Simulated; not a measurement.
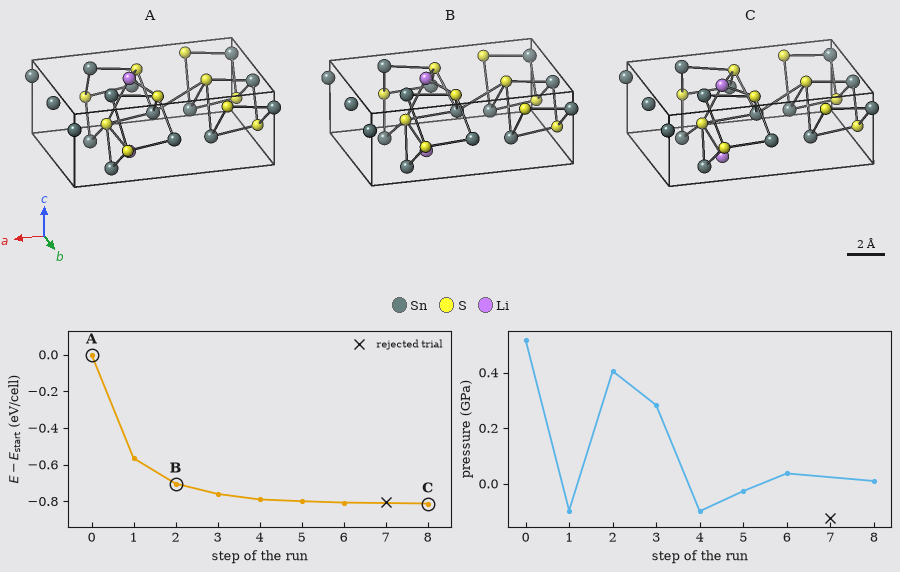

Frames of a relaxation of solid LiSn8S8 (set up in Pm) (coarse preliminary run), marked on the history of the run. A ball-and-stick model of the cell of the calculation (origin shifted), seen from a free direction.

Case: 1 Li put on empty site 1 of 2 host cells, relaxed.

Computed with DFT PBE+D3(BJ), scalar-relativistic, plane waves, PAW. Set-up: plane-wave cutoff 420 eV; k-point mesh 2 × 4 × 4; occupations gaussian; smearing width 0.1 eV; no spin polarisation; cell and atoms relaxed; force threshold 0.0325 eV/Å; at most 70 steps.

Q: Describe the path.

A: The run was cut off at its time limit before it had confirmed the relaxation, so the last structure need not be the relaxed one. Over 7 accepted moves (8 points after the start) the energy falls by 0.812 eV per cell of the calculation. Largest force component: 1.7 eV/Å at the start, 0.034 eV/Å at the end. The pressure goes from 0.52 to 0.01 GPa. The line search rejected the trial step at point 7 of the run, counted from 0. The largest move relative to the cell is that of a Sn atom, 0.37 Å along [−2 0 −1]. By element the largest moves are Sn 0.37 Å, Li 0.36 Å, S 0.18 Å. Cell: a 11.332 → 11.601 Å (+2.4 %), b 8.098 → 7.986 Å (−1.4 %), c 4.295 → 4.181 Å (−2.7 %), β 90.0° → 89.6°. Volume −1.7 %. Among the contacts that change: Li–Sn 2.525 → 2.993 Å, Li–S 2.835 → 2.395 Å, S–Sn 2.665 → 3.100 Å, S–Sn 2.665 → 2.962 Å. Bond angles that change, for instance: S–Li–S 93.2° → 104.3°, Sn–S–Li 144.8° → 134.0°, Sn–S–Sn 102.1° → 112.7°. The space group stays Pm (No. 6). From step 0 to 2: a Sn atom moves most (0.32 Å), volume −2.1 %, energy −0.704 eV per cell of the calculation. From step 2 to 8: the Li atom moves most (0.33 Å), volume +0.3 %, energy −0.108 eV per cell of the calculation.

```json
{"step": "0", "E − E(0), meV/atom": "0.00", "largest force component, eV/Å": "1.7165", "pressure, GPa": "0.52", "volume, Å³/atom": "23.189", "note": ""}
{"step": "1", "E − E(0), meV/atom": "-33.24", "largest force component, eV/Å": "0.5967", "pressure, GPa": "-0.10", "volume, Å³/atom": "23.058", "note": ""}
{"step": "2", "E − E(0), meV/atom": "-41.39", "largest force component, eV/Å": "0.3054", "pressure, GPa": "0.41", "volume, Å³/atom": "22.711", "note": ""}
{"step": "3", "E − E(0), meV/atom": "-44.70", "largest force component, eV/Å": "0.1510", "pressure, GPa": "0.28", "volume, Å³/atom": "22.596", "note": ""}
{"step": "4", "E − E(0), meV/atom": "-46.47", "largest force component, eV/Å": "0.1176", "pressure, GPa": "-0.10", "volume, Å³/atom": "22.819", "note": ""}
{"step": "5", "E − E(0), meV/atom": "-47.03", "largest force component, eV/Å": "0.1322", "pressure, GPa": "-0.03", "volume, Å³/atom": "22.785", "note": ""}
{"step": "6", "E − E(0), meV/atom": "-47.48", "largest force component, eV/Å": "0.0872", "pressure, GPa": "0.04", "volume, Å³/atom": "22.788", "note": ""}
{"step": "7", "E − E(0), meV/atom": "-47.24", "largest force component, eV/Å": "0.1442", "pressure, GPa": "-0.13", "volume, Å³/atom": "22.838", "note": "rejected"}
{"step": "8", "E − E(0), meV/atom": "-47.77", "largest force component, eV/Å": "0.0337", "pressure, GPa": "0.01", "volume, Å³/atom": "22.787", "note": ""}
```

Run time: the PBE+D3(BJ) cell relaxation behind this (17 atoms in its input) was stopped at its time limit after 5.8 min of wall time on 2 threads of Arm Neoverse V2, with a peak memory of 1.1 GiB. Launch command: `dft run input.yaml --threads 2 --pin off --max-ram 5120MiB --backend cpu --events-out ev --progress --plain --runs-dir out`. The machine was shared, so the time is rough. The program was a development build.
